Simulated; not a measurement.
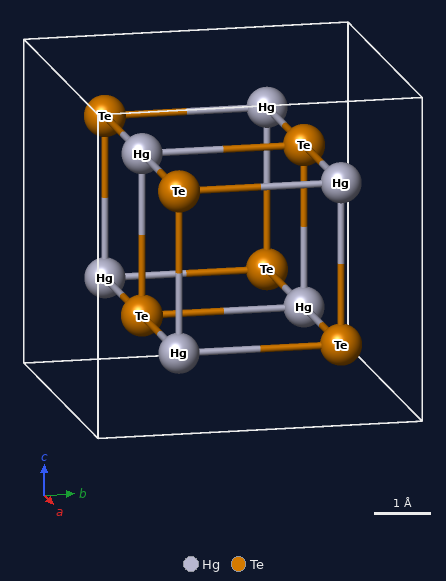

Phonons of a crystal of HgTe, space group Cmcm (No. 63), at the zone centre. The picture is a ball-and-stick view of the conventional cell (2 times the calculation's cell), seen slightly off an axis. Lengths and directions refer to the drawn axes.

The calculation used DFT PBEsol, scalar-relativistic, plane waves, PAW. Set-up: plane-wave cutoff 420 eV; k-point mesh 12 × 12 × 8; occupations gaussian; smearing width 0.15 eV; no spin polarisation.

**Which optical modes does it have, at what frequencies, and is it stable there?**

The calculation's cell holds 4 atoms, so there are 9 optical modes, in 7 levels. No level is unstable.

```tsv
level	symmetry	frequency (cm⁻¹)	activity
1	two close modes	27	not assigned
2	B₃g	42	Raman-active
3	B₁u	91	infrared-active
4	B₂u	92	infrared-active
5	B₃u	92	infrared-active
6	two close modes	107	not assigned
7	B₃g	128	Raman-active
```

In this calculation the crystal has no gap, so free carriers would screen its infrared response.

The modes drawn as arrows (one member of each degenerate set), 6 of the levels:

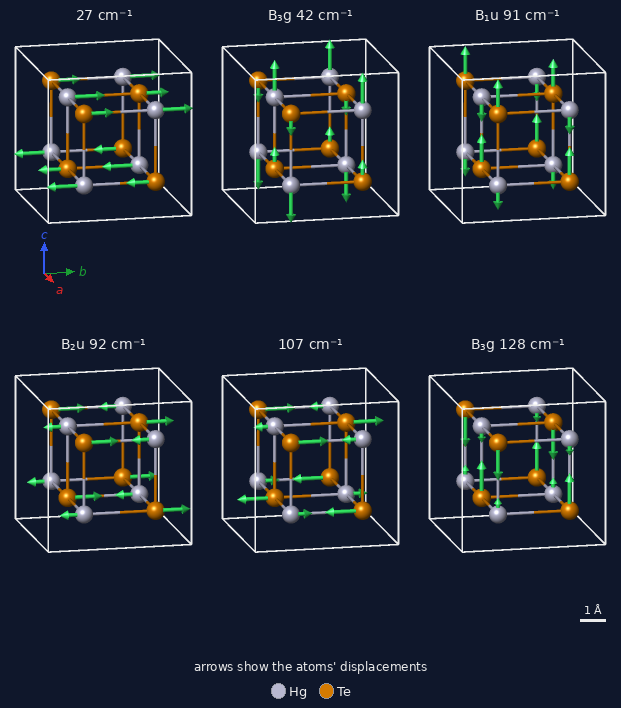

Run time: the PBEsol phonon run behind this took 2.7 min on 2 threads of Intel Xeon 6975P-C (Granite Rapids), with a peak memory of 1.6 GiB. The command was `dft run input.yaml --threads 2 --pin off --max-ram 5120MiB --backend cpu --events-out ev --progress --plain --runs-dir out`. The host was shared, and the program was a development build.
